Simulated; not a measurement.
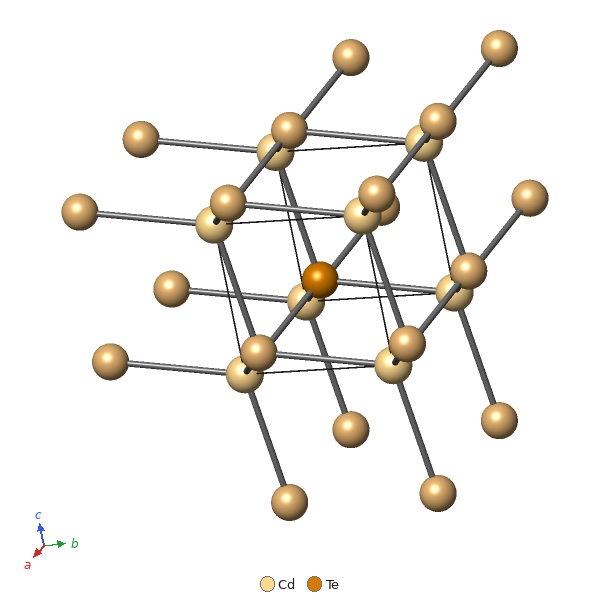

Structure drawing (ball-and-stick), viewed slightly off an axis. The lines enclose the simulation cell; boundary atoms appear with their images. The first bonded neighbours in the surrounding cells are also shown, in fainter colours.

Computational set-up: DFT, PAW plane waves, PBE, a basis cut at 420 eV, k-points on an 8×8×8 grid, Fermi-Dirac smearing of 0.1 eV, no spin polarisation.

Question: How charged are the atoms, by the Bader scheme?

Answer: Cd +0.53 e; Te -0.53 e.

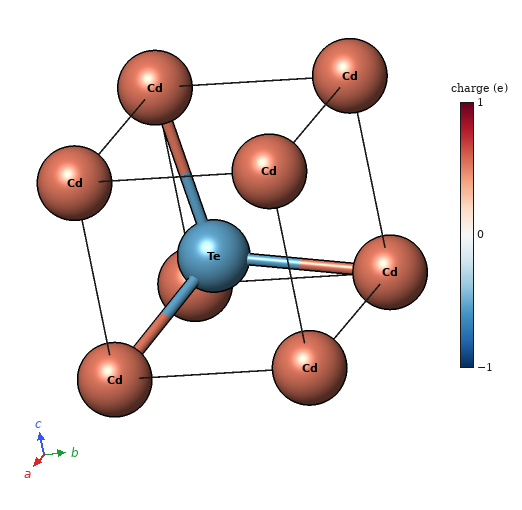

The atoms coloured by those charges.

The initial geometry was a structure as deposited in the Crystallography Open Database, scaled to 101.7 % of the listed volume. Relaxation method: DFT, PAW plane waves, PBE.

The run behind this (2 atoms in its input) took 16 s of wall time on 2 threads of Arm Neoverse V2, with a peak memory of 0.39 GiB. The host was shared, and the program was a development build.
